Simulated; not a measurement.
## GW calculation of GaN (part 2 of 2)

The same run, continued: GaN (P6₃mc, 4 atoms in the cell); G0W0 on HSE06, plane waves, PAW, no spin polarisation; cutoff 420 eV, 6×6×4 k-mesh, fixed occupations. The structure derives from an entry of the Crystallography Open Database. The geometry comes from this level: r2SCAN. It belongs to a series of runs on one base structure; here: starting point.

Geometry of the input (Å; fractional positions):
```
3.1831  0.0000  0.0000
-1.5916  2.7567  0.0000
0.0000  0.0000  5.1836
Ga 0.3333  0.6667  -0.0009
Ga 0.6667  0.3333  0.4991
N  0.3333  0.6667  0.3759
N  0.6667  0.3333  0.8759
```

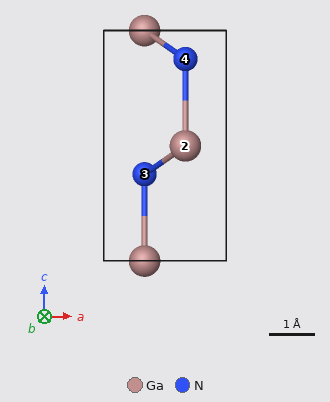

*The input geometry (ball-and-stick view of the cell of the calculation, along the b axis; atoms are numbered from 1 in the order of the input).*

Output, continued:
```
  k-point 0: bands = ["-8.5866", "-8.0141", "-6.7564", "-6.7400", "-6.7400", "-6.6802", "-6.6802", "-6.4861", "-6.4861", "-6.3971", "-6.3971", "-4.6947", "1.3496", "7.8091", "7.8091", "8.8997", "8.9307", "8.9307", "12.1296", "14.6442"]
  k-point 1: bands = ["-8.4307", "-8.0312", "-6.7358", "-6.7358", "-6.6933", "-6.6933", "-6.6611", "-6.4689", "-6.4689", "-6.4063", "-6.4063", "-5.2984", "2.4518", "7.3652", "7.9654", "7.9654", "8.7587", "8.7587", "13.3339", "14.7576"]
  k-point 2: bands = ["-8.1534", "-8.1534", "-6.7188", "-6.7188", "-6.7188", "-6.7188", "-6.4337", "-6.4337", "-6.4337", "-6.4337", "-6.2095", "-6.2095", "4.8116", "4.8116", "8.3547", "8.3547", "8.3547", "8.3547", "14.6152", "14.6152"]
  k-point 20: bands = ["-7.8989", "-7.8989", "-6.6186", "-6.6186", "-6.6065", "-6.6065", "-6.4704", "-6.4704", "-6.4500", "-6.4500", "-4.1730", "-4.1730", "2.3489", "2.3489", "4.4060", "4.4060", "7.3492", "7.3492", "16.8342", "16.8342"]
  guard bands above this table: 2 of the run's 22 bands. The solve was not asked for them (output.publish_guard_bands: true or output.eigenvalues: true publishes all)
--- G₀W₀: contour deformation, 6 samples at zero and on the imaginary axis and 2 off it, 144 q-points, 171 empty bands' worth ---
  eigenvalues of the whole cell's RPA ε∞ on this k-mesh (on a slab, of 1 + 4πα/V) = 4.5236, 4.5236, 4.5630; static W/v taken at q = 0 is 0.220526
  bands read: the sum over 189 bands ends inside a degenerate multiplet in 9 slots, whose members it reads at an even weight; the widest, k=2: bands 189 to 192 (counted from 1) at 1/4 each
  gw.qp_kpoints: band_edges: 15 of 21 stored k-points solved, in 1 pass; an edge of the gap read off the rows below is read off those points alone
    valence top: of the k-points left out ik 12 came nearest to being solved in a further pass, in band 18 (counted from 1, as in the quasiparticle table): it holds the edge there only if its correction is more favourable than any solved in that band by at least 0.955 eV; those differ by 0.162 eV
    conduction bottom: of the k-points left out ik 13 came nearest to being solved in a further pass, in band 19 (counted from 1, as in the quasiparticle table): it holds the edge there only if its correction is more favourable than any solved in that band by at least 2.921 eV; those differ by 0.313 eV
    ik  band        ε_KS         Σx   Σc(E_QP)       V_xc       Z   E_QP_lin       E_QP  E_QP is
     0    17      8.9307   -23.6794     2.7838   -20.7984  0.8023     8.8334     8.8335  root
     0    18      8.9307   -23.6794     2.7838   -20.7984  0.8023     8.8334     8.8335  root
     0    19     12.1296   -10.8853    -3.6846   -14.9504  0.8336    12.5108    12.5100  root
     0    20     14.6442    -9.7122    -4.2730   -14.3723  0.8386    15.0323    15.0313  root
     1    17      8.7587   -23.5536     2.8161   -20.6288  0.8019     8.6501     8.6502  root
     1    18      8.7587   -23.5536     2.8161   -20.6288  0.8019     8.6501     8.6502  root
     1    19     13.3339   -11.3650    -3.7179   -15.5096  0.8264    13.7616    13.7605  root
     1    20     14.7576    -9.6910    -4.2930   -14.3754  0.8360    15.1500    15.1489  root
     2    17      8.3547   -23.2401     2.8820   -20.2258  0.8011     8.2223     8.2225  root
     2    18      8.3547   -23.2401     2.8820   -20.2258  0.8011     8.2223     8.2225  root
     2    19     14.6152   -10.3058    -4.1863   -14.9125  0.8270    15.0368    15.0356  root
     2    20     14.6152   -10.3058    -4.1863   -14.9125  0.8270    15.0368    15.0356  root
     3    17      8.5927   -23.1754     2.7803   -20.2781  0.8019     8.4756     8.4757  root
     3    18      8.6686   -23.4427     2.8254   -20.5049  0.8017     8.5561     8.5562  root
     3    19     13.6770   -11.2062    -3.7942   -15.4309  0.8255    14.1086    14.1075  root
     3    20     16.0028    -9.9240    -4.4536   -14.8101  0.8302    16.4367    16.4353  root
     4    17      8.1744   -22.9399     2.8604   -19.9351  0.8010     8.0298     8.0300  root
     4    18      8.4425   -23.2578     2.8589   -20.2711  0.8013     8.3146     8.3148  root
     4    19     14.3020   -10.7909    -3.9654   -15.1816  0.8238    14.7284    14.7273  root
     4    20     16.0839    -9.8908    -4.4946   -14.8179  0.8265    16.5179    16.5165  root
     5    17      7.9271   -22.8469     2.9335   -19.7561  0.8001     7.7696     7.7699  root
     5    18      7.9271   -22.8469     2.9335   -19.7561  0.8001     7.7696     7.7699  root
     5    19     15.5578   -10.1087    -4.3390   -14.8679  0.8204    15.9793    15.9780  root
     5    20     15.5578   -10.1087    -4.3390   -14.8679  0.8204    15.9793    15.9780  root
     6    17      7.5913   -22.2243     2.8895   -19.1545  0.8000     7.4109     7.4112  root
     6    18      8.1194   -22.9641     2.9103   -19.9120  0.8003     7.9775     7.9777  root
     6    19     15.1955    -9.3089    -4.2329   -13.8858  0.8302    15.5403    15.5394  root
     6    20     16.1435    -9.2242    -4.4202   -14.0107  0.8366    16.5108    16.5098  root
     7    17      7.6730   -22.5155     2.9378   -19.4115  0.7992     7.5066     7.5069  root
     7    18      7.8236   -22.7171     2.9477   -19.6100  0.7996     7.6640     7.6643  root
     7    19     14.6900    -8.8294    -4.1392   -13.2630  0.8377    14.9850    14.9844  root
     7    20     16.0446    -8.3774    -4.3494   -13.0067  0.8367    16.3251    16.3245  root
     8    17      7.1720   -22.2044     3.0388   -18.9738  0.7975     6.9799     6.9802  root
     8    18      7.1720   -22.2044     3.0388   -18.9738  0.7975     6.9799     6.9802  root
     8    19     15.1417    -8.6191    -4.1748   -13.0725  0.8372    15.4208    15.4203  root
     8    20     15.1417    -8.6191    -4.1748   -13.0725  0.8372    15.4208    15.4203  root
     9    17      6.5817   -21.3251     2.9872   -18.0960  0.7975     6.3392     6.3398  root
     9    18      7.8516   -22.7312     2.9486   -19.6292  0.7995     7.6981     7.6983  root
     9    19     15.2989    -8.1041    -4.1841   -12.5166  0.8457    15.5277    15.5273  root
     9    20     15.9257    -9.5043    -4.2641   -14.1053  0.8314    16.2635    16.2627  root
    10    17      7.1229   -21.9409     2.9828   -18.7595  0.7981     6.9239     6.9243  root
    10    18      7.5309   -22.4643     2.9885   -19.3044  0.7986     7.3593     7.3596  root
    10    19     14.5241    -8.7768    -4.0379   -13.0793  0.8421    14.7891    14.7887  root
    10    20     15.3421    -8.1574    -4.1975   -12.5900  0.8425    15.5775    15.5771  root
    11    17      6.8972   -22.0931     3.0520   -18.8478  0.7963     6.7035     6.7038  root
    11    18      6.8972   -22.0931     3.0520   -18.8478  0.7963     6.7035     6.7038  root
    11    19     14.6188    -8.5020    -4.0744   -12.8241  0.8423    14.8669    14.8664  root
    11    20     14.6188    -8.5020    -4.0744   -12.8241  0.8423    14.8669    14.8664  root
    17    17      7.1629   -22.0354     2.9962   -18.8571  0.7974     6.9805     6.9809  root
    17    18      7.1629   -22.0354     2.9962   -18.8571  0.7974     6.9805     6.9809  root
    17    19     15.7207    -8.8992    -4.2254   -13.4218  0.8347    16.0186    16.0180  root
    17    20     15.7207    -8.8992    -4.2254   -13.4218  0.8347    16.0186    16.0180  root
    18    17      5.7223   -21.2748     3.2288   -17.7976  0.7905     5.4732     5.4739  root
    18    18      5.9719   -21.6004     3.2383   -18.1026  0.7925     5.7117     5.7124  root
    18    19     15.2599    -6.9064    -4.0213   -11.0450  0.8477    15.3773    15.3772  root
    18    20     18.5752   -10.8253    -5.1235   -16.5265  0.8021    19.1561    19.1528  root
    20    17      7.3492   -22.1745     2.9866   -19.0194  0.7976     7.1805     7.1808  root
    20    18      7.3492   -22.1745     2.9866   -19.0194  0.7976     7.1805     7.1808  root
    20    19     16.8342    -8.9238    -4.5099   -13.7732  0.8356    17.1746    17.1737  root
    20    20     16.8342    -8.9238    -4.5099   -13.7732  0.8356    17.1746    17.1737  root
```

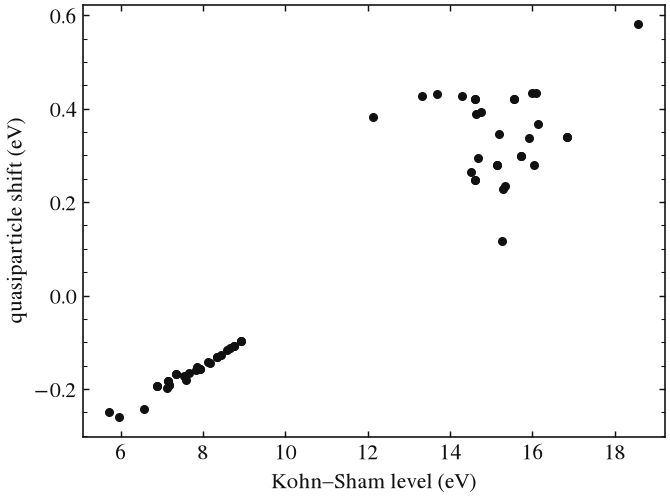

*Quasiparticle corrections (linearised) against the Kohn–Sham levels, for the bands and k-points computed.*

On this mesh the gap goes from 3.20 to 3.68 eV.

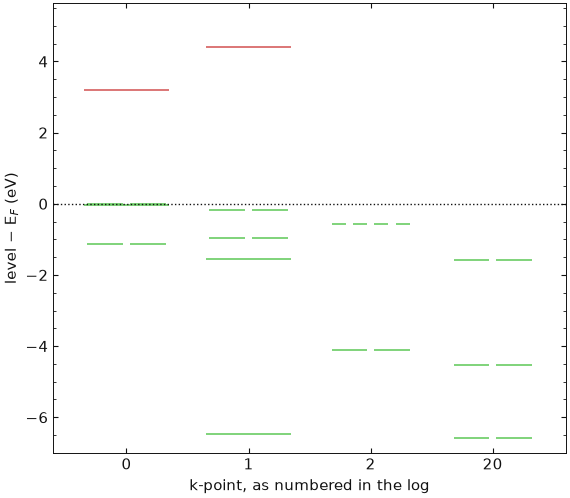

*Kohn–Sham levels near the Fermi level (dotted) at the few k-points that the log prints; levels within 0.02 eV of each other stand side by side.*

Among these points the highest filled and lowest empty levels are 3.20 eV apart, which is the gap on the mesh.

Key numbers:

| quantity | value |
| --- | --- |
| outcome | converged |
| space group (tolerance 0.01 Å) | P6₃mc (186) |
| electrons treated | 36 |
| free energy | −8336.8196 eV |
| Fermi energy | 8.931 eV |
| gap on the k-point mesh | 3.20 eV |
| quasiparticle gap on the mesh | 3.68 eV |
| hardware | 4 threads of Arm Neoverse N1, 24 GiB of memory available, shared host |
| wall time | 4.8 min (CPU time 15 min) |
| peak memory | 1.3 GiB |

Notes:

The GW levels are not extrapolated in basis or mesh.
